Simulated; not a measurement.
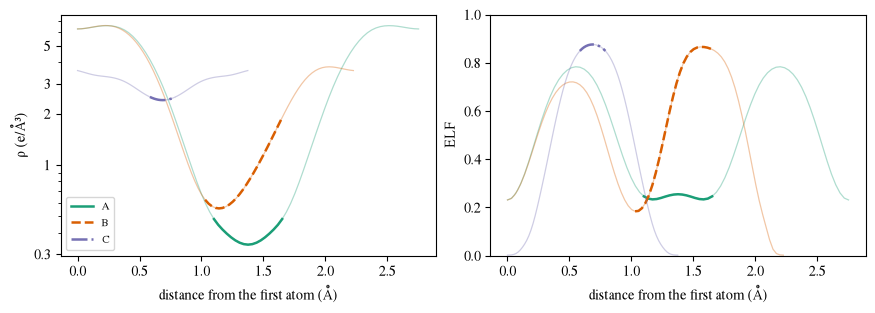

Figure. MoN₂. Valence charge density (pseudo) and electron localisation function along straight lines between neighbouring atoms. Thin, pale parts lie inside the atomic spheres.

Space group P4/mbm; a structure from a database of computed crystals, not necessarily the ambient phase; computed without spin polarisation.

Level of theory: DFT PBE, scalar-relativistic, plane waves, PAW.

The density is the valence pseudo-density of a PAW calculation; it isn't the true density close to the nuclei.

### Which curve belongs to which contact (Mo–Mo, Mo–N and N–N)? The first atom named is at distance zero.

Curve A: Mo–Mo (2.75 Å): ρ at the midpoint is about 0.34 e/Å³; the ELF is about 0.25 at the midpoint (no localised pair shows between them). Curve B: Mo–N (2.23 Å): the density is about 0.56 e/Å³ at the midpoint; the ELF peaks at about 0.85 in the valence shell of N, 0.7 Å from its nucleus, and is about 0.20 at the midpoint. Curve C: N–N (1.37 Å): ρ is about 2.4 e/Å³ halfway; the ELF peaks at about 0.90 between the atoms.

Run time: the PBE single point behind this (6 atoms in its input) needed 15 s of wall time on one thread of Intel Xeon 6975P-C (Granite Rapids), with a peak memory of 0.59 GiB. The host was shared, and the program was a development build.
